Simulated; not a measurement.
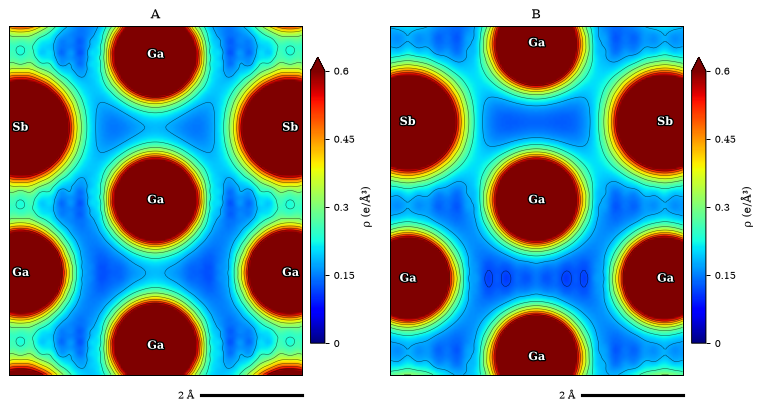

Ga₃Sb. The valence charge density (pseudo) of two cells that differ in size and shape, on the (110) plane of each (indices in the axes of the calculation cell), at one length scale and on one colour scale: B has 20.0 Å³ an atom and A 19.2.

Space group I4/mmm; a point of a scan over the structure, not its minimum; a cell that goes back to a database of computed crystals (as listed there, or changed since), not necessarily the ambient phase; PAW files of the earlier set (soft_1).

Computed with an electronic-structure code, DFT PBE+D3(BJ), scalar-relativistic, plane waves, PAW.

The larger cell:

```
Ga Sb
1.0
    -2.21658    2.21658    4.07938
     2.21658   -2.21658    4.07938
     2.21658    2.21658   -4.07938
Ga Sb
3 1
Direct
  0.75000 0.25000 0.50000
  0.25000 0.75000 0.50000
  0.50000 0.50000 0.00000
  0.00000 0.00000 0.00000
```

The smaller cell: a = 5.392 Å, b = 5.392 Å, c = 5.392 Å, α = 135.16°, β = 135.16°, γ = 65.29°.

### What changes from the larger cell to the smaller?

From the larger cell to the smaller, the shortest Ga–Sb contact goes from 3.01 to 2.91 Å, and the density at its midpoint from 0.21 to 0.24 e/Å³; the pressure goes from 2.3 to 5 GPa.

Of two timed runs behind this (PBE+D3(BJ) single point; inputs of 4 atoms), the shorter needed 51 s of wall time and the longer 56 s, on 2 threads of Arm Neoverse N1. Launch command: `dft run input.yaml --threads 2 --pin off --max-ram 4096MiB --backend cpu --events-out ev --progress --plain --runs-dir out`. The hosts were shared, and the program was a development build.
